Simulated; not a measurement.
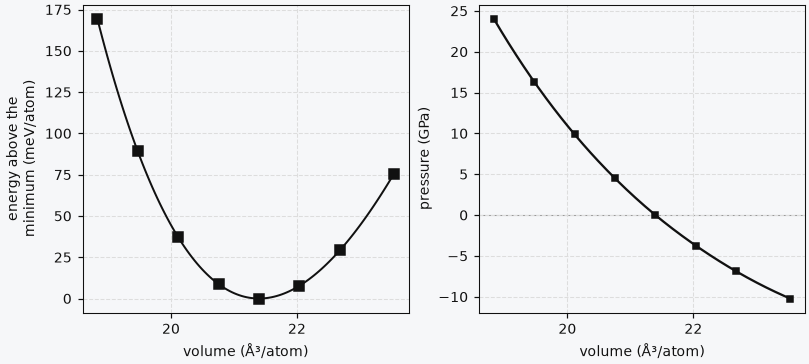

The picture above shows the energy above the minimum and pressure against volume for TePt, space group P6_3/mmc (No. 194).

Cell as given: a = 4.223 Å, b = 4.223 Å, c = 5.542 Å, α = 90.00°, β = 90.00°, γ = 120.00°; 4 atoms.

How it was computed, with an electronic-structure code: third-order Birch-Murnaghan fit to density functional energies at scaled volumes of the given relaxed cell, shape and atoms relaxed at each volume (as far as symmetry leaves them free); energies count from the fitted minimum; plane waves with PAW datasets, Γ-centred k mesh. Level: PBEsol, no spin polarisation.

- wave cutoff: 420 eV
- k mesh: 12×12×8
- occupations: Gaussian
- smearing width: 0.1 eV

How stiff is the solid, and where is its volume at rest?

A third-order Birch–Murnaghan fit gives V0 = 21.40 Å³/atom, B0 = 137 GPa and B′ = 5.0.

What does the pressure do across the range?

It falls from 24.05 GPa at volume 18.831 Å³/atom to −10.22 GPa at 23.538 Å³/atom, and changes sign near 21.40 Å³/atom.

The computed values:

```csv
volume (Å³/atom),energy above the minimum (meV/atom),pressure (GPa)
18.831,169.5,24.05
19.473,89.2,16.33
20.115,37.1,9.88
20.756,8.7,4.50
21.398,0.0,0.00
22.040,7.8,-3.74
22.682,29.3,-6.89
23.538,75.4,-10.22
```

Wall times with 4 atoms in the input, where recorded: PBEsol fixed-volume relaxation (7 runs), 39 to 66 s each; PBEsol cell relaxation, 82 s. They ran on one thread of Arm Neoverse V1. Each time covers all that its run computed. The hosts were shared, and the program was a development build.
